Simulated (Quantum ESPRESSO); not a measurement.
**Relaxation of cell and atoms of NbTe2**

The run: relaxation of cell and atoms of NbTe2 (P-3m1, 3 atoms in the cell). Method and program: Kohn-Sham DFT of a periodic cell, PBEsol with D3(BJ), GBRV 1.5 PBEsol, no spin polarisation (Quantum ESPRESSO 7.5).

The structure derives from a Materials Project entry.

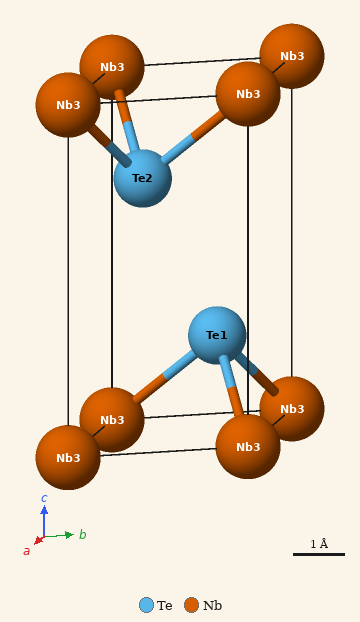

Fig. 1: The structure (ball-and-stick view of the cell of the calculation, seen slightly off an axis; atoms are numbered from 1 in the order of the input).

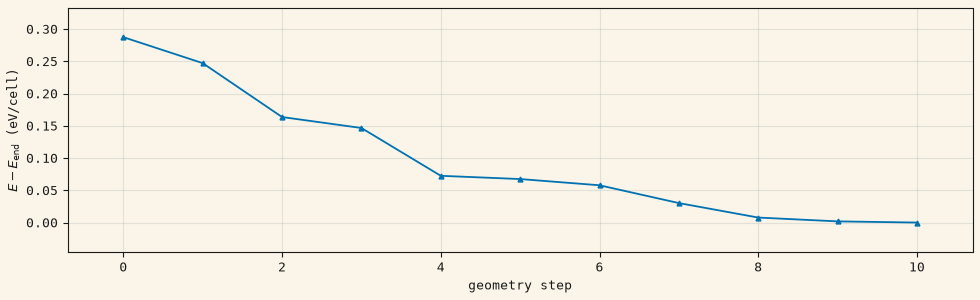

Fig. 2: Progress of the relaxation, step by step (steps are counted from 0).

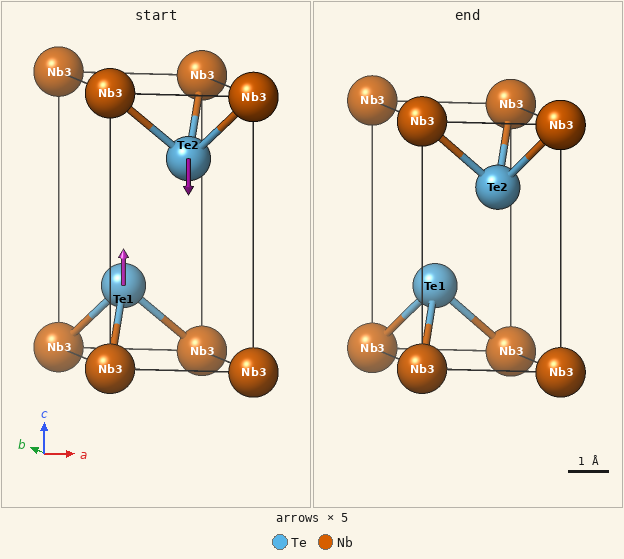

Fig. 3: Before (left) and after (right) the relaxation, at one scale (ball-and-stick view of the cell of the calculation, seen slightly off an axis). The pink arrows give the displacements (without the part carried along by the change of the cell), magnified 5 times. The energy falls by 0.287 eV per cell of the calculation in 10 geometry steps. Largest force component: 0.091 eV/Å at the start, 0.013 eV/Å at the end. The largest moves relative to the cell, 0.19 Å, are those of Te1 and Te2. Nb stays in place. Cell: a = b 3.720 → 3.595 Å (−3.4 %), c 7.148 → 6.418 Å (−10.2 %). Volume −16.2 %. Among the contacts that change: Te1–Nb3 2.814 → 2.765 Å. The space group stays P-3m1 (No. 164). (Atoms are counted from 1 in the order of the input.)

These pictures come from the run below.

Input file
```python
import numpy as np
from ase.calculators.espresso import Espresso, EspressoProfile
import spglib
from ase import Atoms
from ase.io import read

atoms = read('NbTe2.cif')
cell, pos, num = spglib.standardize_cell((atoms.cell[:], atoms.get_scaled_positions(), atoms.numbers), to_primitive=True, symprec=1e-4)
atoms = Atoms(numbers=num, cell=cell, scaled_positions=pos, pbc=True)

input_data = {
    'control': {'calculation': 'scf', 'prefix': 'pwscf', 'outdir': './tmp', 'tprnfor': True, 'tstress': True, 'disk_io': 'low'},
    'system': {'ecutwfc': 45.0, 'ecutrho': 360.0, 'nbnd': 19, 'occupations': 'smearing', 'smearing': 'fd', 'degauss': 0.00367493, 'vdw_corr': 'grimme-d3', 'dftd3_version': 4},
    'electrons': {'conv_thr': 6e-10, 'electron_maxstep': 120, 'mixing_beta': 0.5},
}
pseudopotentials = {'Te': 'te_pbesol_v1.uspp.F.UPF', 'Nb': 'nb_pbesol_v1.uspp.F.UPF'}
profile = EspressoProfile(command='mpirun -n 2 pw.x -nk 2', pseudo_dir='pseudo')
dft = Espresso(profile=profile, input_data=input_data, pseudopotentials=pseudopotentials, kpts=(8, 8, 4), koffset=(0, 0, 0))
atoms.calc = dft

from ase.optimize import LBFGS
from ase.filters import FrechetCellFilter
done = LBFGS(FrechetCellFilter(atoms), trajectory='opt.traj').run(fmax=0.02, steps=30)
print('converged', done)
print('cell (A)', np.round(atoms.cell.cellpar(), 5))
print(f'energy {atoms.get_potential_energy():.8f} eV')
print('forces (eV/A)')
print(np.round(atoms.get_forces(), 6))
print('stress (eV/A^3, Voigt)')
print(np.round(atoms.get_stress(), 8))
print(f'Fermi level {dft.get_fermi_level():.4f} eV')
```

File NbTe2.cif
```
data_NbTe2
_cell_length_a 3.72046408
_cell_length_b 3.72046408
_cell_length_c 7.14826647
_cell_angle_alpha 90.00000000
_cell_angle_beta 90.00000000
_cell_angle_gamma 120.00000000
_space_group_name_H-M_alt 'P-3m1'
_space_group_name_Hall '-P 3 2"'
_space_group_IT_number 164
loop_
_space_group_symop_operation_xyz
'x,y,z'
'-x,-y,-z'
'-y,x-y,z'
'y,-x+y,-z'
'-x+y,-x,z'
'x-y,x,-z'
'y,x,-z'
'-y,-x,z'
'x-y,-y,-z'
'-x+y,y,z'
'-x,-x+y,-z'
'x,x-y,z'
loop_
_atom_site_label
_atom_site_type_symbol
_atom_site_symmetry_multiplicity
_atom_site_Wyckoff_symbol
_atom_site_fract_x
_atom_site_fract_y
_atom_site_fract_z
_atom_site_occupancy
Te1 Te 2 d 0.3333333333 0.6666666667 0.2543677700 1
Nb1 Nb 1 a 0.0000000000 0.0000000000 0.0000000000 1
```

Command:
```bash
OMP_NUM_THREADS=1 python run.py
```

Output
```
Step          Energy          fmax
LBFGS:    0    -2326.367862        1.094988
LBFGS:    1    -2326.408145        0.906518
LBFGS:    2    -2326.491702        0.809391
LBFGS:    3    -2326.508695        0.751233
LBFGS:    4    -2326.582812        0.432985
LBFGS:    5    -2326.587858        0.436098
LBFGS:    6    -2326.597501        0.414345
LBFGS:    7    -2326.625116        0.306359
LBFGS:    8    -2326.647564        0.194463
LBFGS:    9    -2326.653476        0.095496
LBFGS:   10    -2326.655314        0.015125
converged True
cell (A) [  3.59498   3.59498   6.41801  90.       90.      120.     ]
energy -2326.65531358 eV
forces (eV/A)
[[-0.        0.        0.013194]
 [ 0.        0.       -0.013194]
 [ 0.       -0.        0.      ]]
stress (eV/A^3, Voigt)
[ 0.00063169  0.00063169 -0.00034431  0.          0.         -0.        ]
Fermi level 11.1613 eV
```

Results in brief

- outcome: converged
- space group (tolerance 0.01 Å): P-3m1 (164)
- electrons treated: 25
- free energy: −2326.6555 eV
- Fermi energy: 11.161 eV
- gap on the k-point mesh: none (metallic)
- pressure: −0.05 GPa
- final volume: 71.83 Å³
- largest force (length of the vector) at the end: 0.013 eV/Å
- final cell: a = 3.595 Å, b = 3.595 Å, c = 6.418 Å, α = 90.00°, β = 90.00°, γ = 120.00°
- hardware: 2 threads of Arm Neoverse V2, 24 GiB of memory available, shared host
- wall time: 3.5 min (CPU time 6.9 min)
- peak memory: 0.38 GiB
